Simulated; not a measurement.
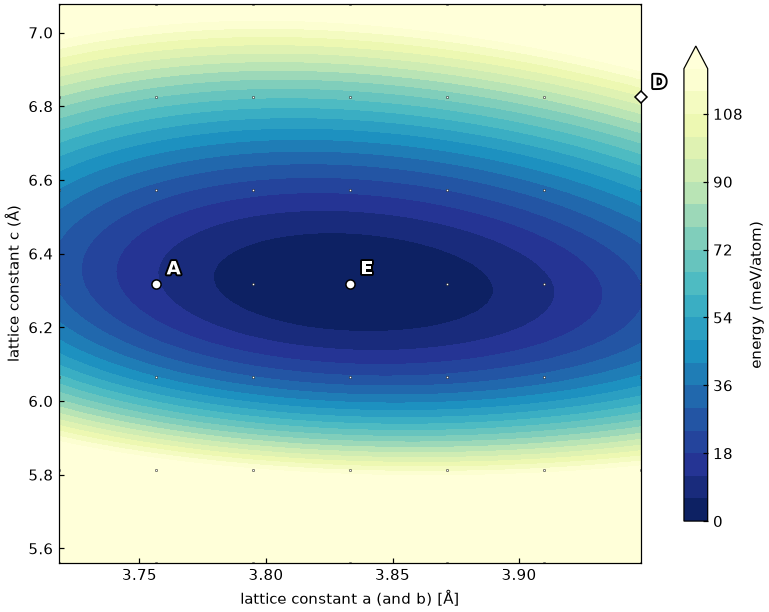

GaP (P6_3mc, No. 186; 4 atoms in the cell). The energy is mapped over the lattice constants a and c of the conventional cell. First axis: lattice constant a (and b). Second axis: lattice constant c. Nothing is relaxed (fractional coordinates fixed). Grid: 7 × 7 points. Energies: meV/atom, counted from the lowest grid point. The band gap closes in part of the range. Theory: DFT PBEsol, scalar-relativistic, plane waves, PAW. Settings: cutoff 420 eV, k-mesh 9×9×4 in the order of the run's cell vectors, gaussian smearing 0.05 eV, no spin polarisation.

Drawn: filled contours, dots at the grid points, one colour for all values above the top of the scale, lettered points. Between grid points the surface is interpolated.

Is D the lowest point of the computed grid?

No. D lies 101 meV/atom above the lowest grid point, which is at lattice constant a (and b) = 3.833 Å, lattice constant c = 6.319 Å.

Rank the lettered points by energy, lowest first.

E (0 meV/atom), A (12 meV/atom), D (101 meV/atom).

PAW datasets: the set soft_1.

Cost: the run behind this (4 atoms in its input) took 10 min of wall time on one thread of Arm Neoverse N1. Launch command: `dft run input.yaml --threads 1 --pin off --max-ram 2048MiB --backend cpu --events-out ev --progress --plain --runs-dir out`. The host was shared, and the program was a development build.
